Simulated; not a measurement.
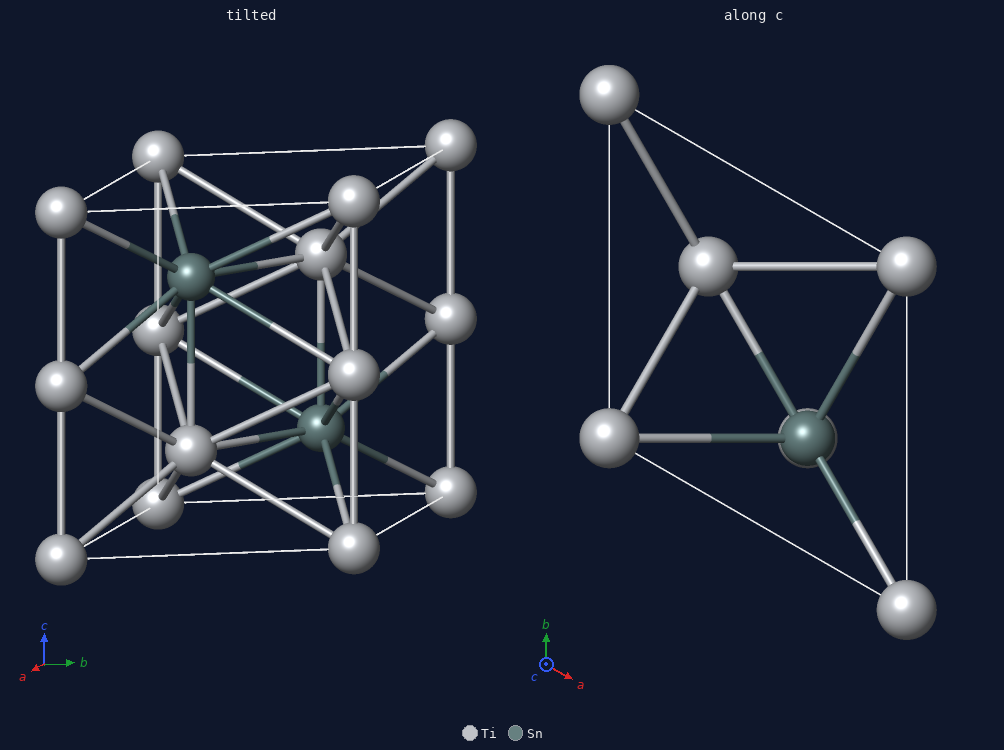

The figure gives a ball-and-stick picture of the atoms, viewed slightly off an axis and along the c axis. Thin lines show the conventional unit cell, with boundary atoms drawn in all their periodic places. Cell: a = 4.75 Å, b = 4.75 Å, c = 5.64 Å, α = 90.00°, β = 90.00°, γ = 120.00°.

It derives from a structure as deposited in the Crystallography Open Database. Earlier steps of the study, as a rule a relaxation of our own, may have changed the cell and positions, so they can lie some per cent off the listed ones. An electronic-structure calculation with the program was run on it.

Caption:

Chemical formula Ti2Sn. Space group P6_3/mmc (No. 194), lattice primitive hexagonal. The prototype is Ni₂In type. One cell contains 4 Ti, 2 Sn, 6 atoms in all. Each Sn atom is coordinated by eleven Ti at about 2.7 to 3.1 Å. Ti takes two kinds of site: 2d with six Ti and five Sn (about 3.1 Å to Ti, 2.7 to 2.8 Å to Sn); 2a with eight Ti and six Sn (about 2.8 to 3.1 Å to Ti, 3.1 Å to Sn). The bonds build a three-dimensional framework.

Computational set-up: unnamed code, DFT PBE, scalar-relativistic, plane waves, PAW, a kinetic-energy cutoff of 420 eV, a 12×12×8 grid in reciprocal space, Gaussian smearing of 0.1 eV, no spin polarisation.

Is the electronic structure metallic or gapped?

No gap: in this calculation bands cross the Fermi level.

How charged are the atoms, by the Bader scheme?

Ti +0.69 to +0.74 e; Sn -1.43 e.

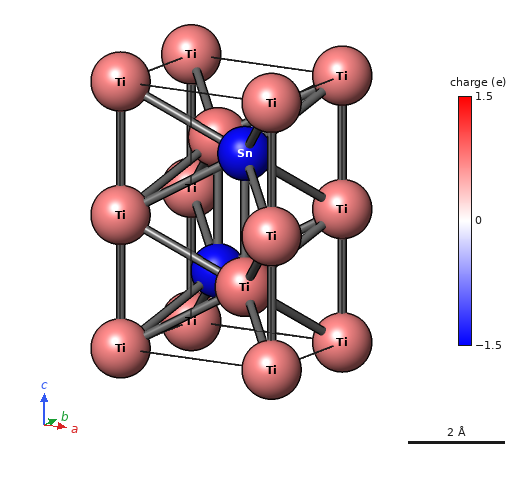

The atoms coloured by those charges. The run's cell of 6 atoms is drawn.

Is the structure in equilibrium?

Yes. All forces vanish to within 0.01 eV/Å. The pressure is 0.0 GPa, close to zero.

The PBE single point behind this (6 atoms in its input) took 4.6 min of wall time on one thread of Intel Xeon at 2.5 GHz (Skylake/Cascade Lake), with a peak memory of 0.85 GiB. Command: `dft run input.yaml --threads 1 --pin off --max-ram 2560MiB --backend cpu --events-out ev --progress --plain --runs-dir out`. The host was shared, and the program was a development build.
